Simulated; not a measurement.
## Single-point calculation of HfV2 (part 3 of 3)

The same run, continued: HfV2 (6 atoms in the cell); DFT r2SCAN, scalar-relativistic, plane waves, PAW, spin-polarised; cutoff 500 eV, 8×8×8 k-mesh, Gaussian smearing of 0.1 eV, collinear spins. The structure derives from an entry of the Crystallography Open Database. It belongs to a series of runs on one base structure; here: volume × 0.88.

Geometry of the input (Å; fractional positions):
```
0.0000  3.5374  3.5374
3.5374  0.0000  3.5374
3.5374  3.5374  0.0000
Hf 0.0000  0.0000  0.0000
Hf 0.2500  0.2500  0.2500
V  0.6250  0.6250  0.6250
V  0.1250  0.6250  0.6250
V  0.6250  0.6250  0.1250
V  0.6250  0.1250  0.6250
```

File populations.tsv
```
# site	symbol	l	j	q_up	q_dn
# orbitals = lowdin
# n_electrons = 104.000000
# spilling = 0.005339
0	Hf	0_5S	-	0.976922	0.976922
0	Hf	0_6S	-	0.429971	0.429971
0	Hf	1_5P	-	2.988806	2.988806
0	Hf	2_5D	-	1.676829	1.676825
0	Hf	3_4F	-	6.996953	6.996953
1	Hf	0_5S	-	0.976922	0.976922
1	Hf	0_6S	-	0.429971	0.429971
1	Hf	1_5P	-	2.988806	2.988806
1	Hf	2_5D	-	1.676829	1.676825
1	Hf	3_4F	-	6.996953	6.996953
2	V	0_3S	-	0.988494	0.988494
2	V	0_4S	-	0.376418	0.376418
2	V	1_3P	-	2.989239	2.989239
2	V	2_3D	-	2.041700	2.041701
3	V	0_3S	-	0.988494	0.988494
3	V	0_4S	-	0.376418	0.376418
3	V	1_3P	-	2.989239	2.989239
3	V	2_3D	-	2.041700	2.041701
4	V	0_3S	-	0.988494	0.988494
4	V	0_4S	-	0.376418	0.376418
4	V	1_3P	-	2.989239	2.989239
4	V	2_3D	-	2.041700	2.041701
5	V	0_3S	-	0.988494	0.988494
5	V	0_4S	-	0.376418	0.376418
5	V	1_3P	-	2.989239	2.989239
5	V	2_3D	-	2.041700	2.041701
```

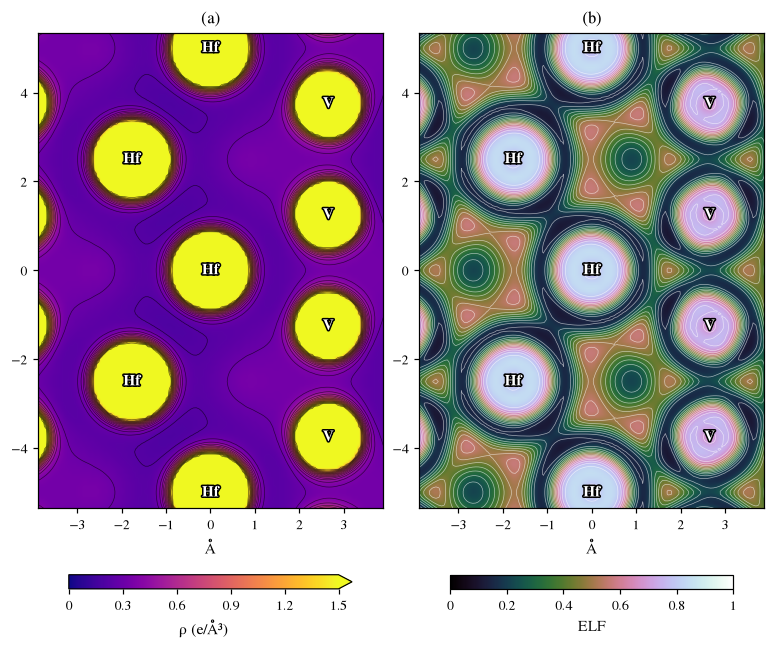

**Figure 1.** (a) valence electron density; (b) ELF on the (011) plane of the conventional cell. V–V (2.50 Å): ρ at the midpoint is about 0.35 e/Å³; the ELF is about 0.20 at the midpoint (no shared electron pair). Hf–V (2.93 Å): ρ at the midpoint is about 0.24 e/Å³; the ELF is about 0.25 at the midpoint (no shared electron pair). Hf–Hf (3.06 Å): the density is about 0.2 e/Å³ at the midpoint; the ELF is about 0.20 at the midpoint; no shared electron pair. Away from the nuclei the density in this plane falls to 0.2 e/Å³ at its lowest. 5. The strong features right at Hf and V lie inside the PAW spheres (semicore, d or f shells) and say nothing about bonding. The fields are those of the smooth PAW valence density.

A run of the r2SCAN single point behind this (6 atoms in its input) took 3.2 min of wall time on 2 threads of virtual AMD Turin (Zen 5), with a peak memory of 1 GiB. Command: `dft run input.yaml --threads 2 --pin off --max-ram 5120MiB --backend cpu --events-out ev --progress --plain --runs-dir out`. The host was shared, and the program was a development build.
